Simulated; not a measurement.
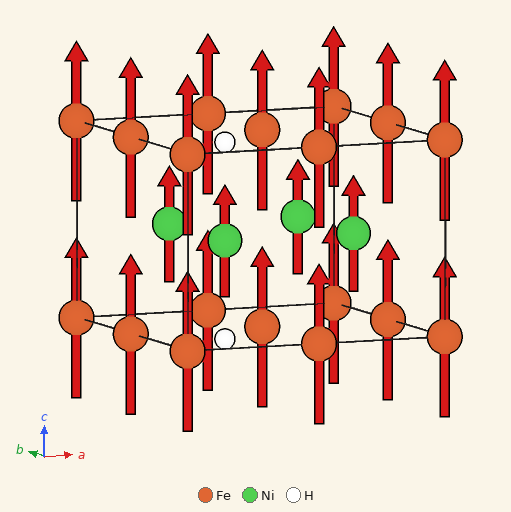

This spheres-only model is shown slightly off an axis. The edges of the simulation cell are marked. Arrows are the site magnetic moments above 0.25 μB (those induced on non-metal atoms are left out); longer means larger, and red and blue are up and down (without spin-orbit coupling the axis itself is arbitrary).

This is the state reached for Fe4Ni4H. All computed values are from DFT PBE, scalar-relativistic, plane waves, PAW. Settings: a kinetic-energy cutoff of 420 eV, k-mesh 6×6×8, Gaussian smearing of 0.1 eV, collinear spins.

### What is the magnetic arrangement?

Ferromagnetic (within this cell). Site moments: 4 Fe +2.4 μB and 4 Ni +0.6 to +0.8 μB. The net spin moment of the whole cell is 12.9 μB, including what lies between the atoms and on sites without an arrow.

Starting structure: a structure based on an entry of the Crystallography Open Database. Atoms and cell were optimised with the program, DFT PBE, scalar-relativistic, plane waves, PAW.

Time and hardware: the PBE cell relaxation behind this (9 atoms in its input) took 2.9 min on 2 threads of Arm Neoverse V1, with a peak memory of 0.93 GiB. The host was shared, so the time is rough. The program was a development build.
